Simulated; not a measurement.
System: SiO₂, space group P6_422 (No. 181).

Structure:
```yaml
crystal:
  lattice:
    - [-5.05968, 0.00000, 0.00000]
    - [-2.52984, -4.38181, 0.00000]
    - [0.00000, 0.00000, 11.08217]
  atoms:
    - { symbol: Si, position: [0.50000, 0.50000, 0.79167] }
    - { symbol: Si, position: [0.50000, 0.50000, 0.29167] }
    - { symbol: Si, position: [0.00000, 0.50000, 0.95833] }
    - { symbol: Si, position: [0.00000, 0.50000, 0.45833] }
    - { symbol: Si, position: [0.50000, 0.00000, 0.62500] }
    - { symbol: Si, position: [0.50000, 0.00000, 0.12500] }
    - { symbol: O, position: [0.20825, 0.20825, 0.04167] }
    - { symbol: O, position: [0.20825, 0.20825, 0.54167] }
    - { symbol: O, position: [0.79175, 0.41650, 0.87500] }
    - { symbol: O, position: [0.79175, 0.41650, 0.37500] }
    - { symbol: O, position: [0.41650, 0.79175, 0.70833] }
    - { symbol: O, position: [0.41650, 0.79175, 0.20833] }
    - { symbol: O, position: [0.79175, 0.79175, 0.04167] }
    - { symbol: O, position: [0.79175, 0.79175, 0.54167] }
    - { symbol: O, position: [0.20825, 0.58350, 0.87500] }
    - { symbol: O, position: [0.20825, 0.58350, 0.37500] }
    - { symbol: O, position: [0.58350, 0.20825, 0.70833] }
    - { symbol: O, position: [0.58350, 0.20825, 0.20833] }
```

How it was computed, with an electronic-structure code: rigid slide of a crystal across a plane by tilting cell vector c, one fault a cell, unrelaxed, by plane-wave density functional theory with PAW datasets, free energies less that of the undisturbed cell; scalar-relativistic. Level: r2SCAN, no spin polarisation.

wave cutoff 500 eV; k mesh 5×5×2; occupations Gaussian; smearing width 0.05 eV; k shift (0, 0, 0) (mesh steps); start relaxed; height of the cut 0 (fraction of cell vector c); slip vector (1, -1) (multiples of cell vectors a and b).

The points at slip 0.6, 0.7, 0.8 and 0.9 follow from computed ones by symmetry.

Predict the fault energy, shear traction and gap on the k mesh against slip. The slip takes the values 0.0, 0.1, 0.2, 0.3, 0.4, 0.5, 0.6, 0.7, 0.8, 0.9.

The highest fault energy among the points, a lower bound to the barrier to rigid slip along this vector, is 19300 mJ/m² at slip 0.3; a local minimum of 4630 mJ/m² at slip 0.5 lies on this line, which needn't make it a metastable fault. The shear traction goes from 0 GPa at slip 0.0 to −189 GPa at 0.9, not monotonically, with a high of 255 GPa at 0.2 and a low of −255 GPa at 0.8. The gap on the k mesh stays open and runs from 6.304 eV at slip 0.0 to 5.678 eV at 0.9, with its least value, 4.482 eV, at 0.3. The spacing at cut is 0.924 Å.

```
slip (fraction of the slip vector)  fault energy (mJ/m²)  shear traction (GPa)  gap on the k mesh (eV)
                               0.0                   0.0                     0                   6.304
                               0.1                4312.8                   189                   5.678
                               0.2               17823.0                   255                   4.514
                               0.3               19271.4                  -201                   4.482
                               0.4                7983.8                  -155                   5.391
                               0.5                4634.7                     0                   5.649
                               0.6                7983.8                   155                   5.391
                               0.7               19271.4                   201                   4.482
                               0.8               17823.0                  -255                   4.514
                               0.9                4312.8                  -189                   5.678
```

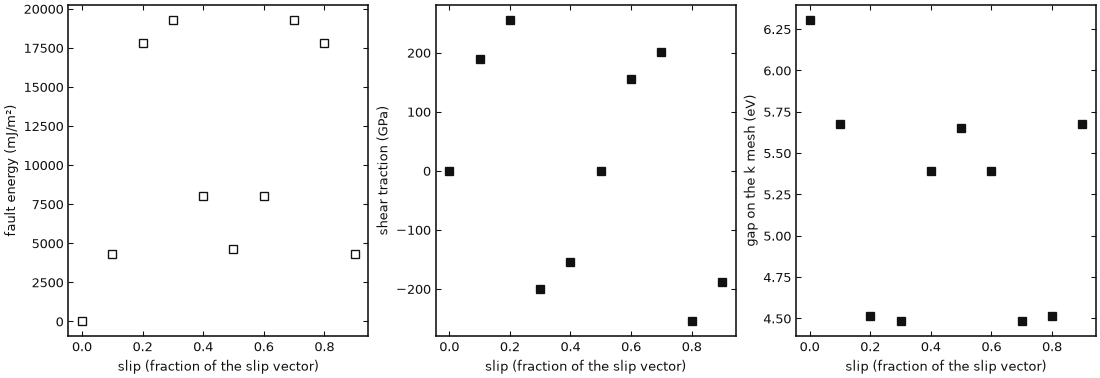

Limits of the calculation: atoms far too close at some points of the scan; odd k mesh can miss points on the zone edge.

Time and hardware: 6 of the runs behind this (r2SCAN single point; inputs of 18 atoms) took 12 to 40 s of wall time each (median 27 s), on 2 threads of virtual AMD Turin (Zen 5). Launch command: `dft run input.yaml --threads 2 --pin off --max-ram 5120MiB --backend cpu --events-out ev --progress --plain --runs-dir out`. The hosts were shared, so the times are rough. The program was a development build.
